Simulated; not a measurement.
Here is a crystal structure:

```
Ti O
1.0
     6.87116    0.00000    0.00000
     0.00000    6.87116    0.00000
     0.00000    0.00000    4.32925
Ti O
8 10
Direct
  0.71536 0.89295 0.00000
  0.39295 0.78464 0.50000
  0.60705 0.21536 0.50000
  0.28464 0.10705 0.00000
  0.21536 0.39295 0.50000
  0.89295 0.28464 0.00000
  0.10705 0.71536 0.00000
  0.78464 0.60705 0.50000
  0.30756 0.09191 0.50000
  0.59191 0.19244 0.00000
  0.40809 0.80756 0.00000
  0.69244 0.90809 0.50000
  0.50000 0.50000 0.50000
  0.80756 0.59191 0.00000
  0.09191 0.69244 0.50000
  0.90809 0.30756 0.50000
  0.19244 0.40809 0.00000
  0.00000 0.00000 0.00000
```

Question: Give a crystallographic description of this input.

Answer: It has the composition Ti₄O₅. The atoms follow space group I4/m (No. 87); the Bravais lattice is body-centred tetragonal. Content of the cell: 8 Ti, 10 O (Z = 2). About every Ti there are six O in a distorted octahedral arrangement at 2.09 to 2.23 Å. O takes two kinds of site: 8h with five Ti in a distorted square pyramidal arrangement at 2.16 to 2.23 Å; 2a with four Ti in a square planar arrangement at 2.09 Å. Some metal-metal contacts may not be counted. The bonds build a three-dimensional framework.

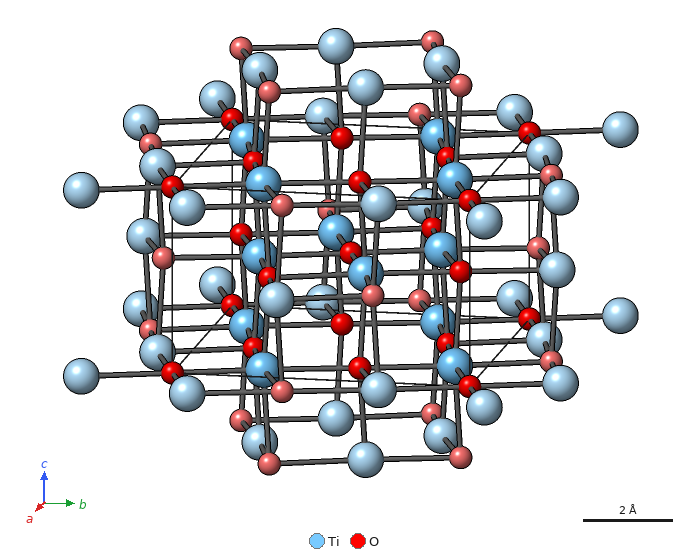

A ball-and-stick rendering, viewed slightly off an axis. Atoms at the boundary of the conventional unit cell (the box) are drawn once for each face, edge or corner they touch. Atoms of adjacent cells appear where they bond to atoms in the box, in fainter colours.

The initial geometry was a structure listed in the Materials Project. The cell was then strained or its atoms displaced on purpose. It was the input of a calculation with the program.

At this level of theory the run's own cell isn't at rest (stretched, at -26 GPa and forces up to 0.6 eV/Å), so its distances can differ from those at equilibrium, the more so the softer the solid.
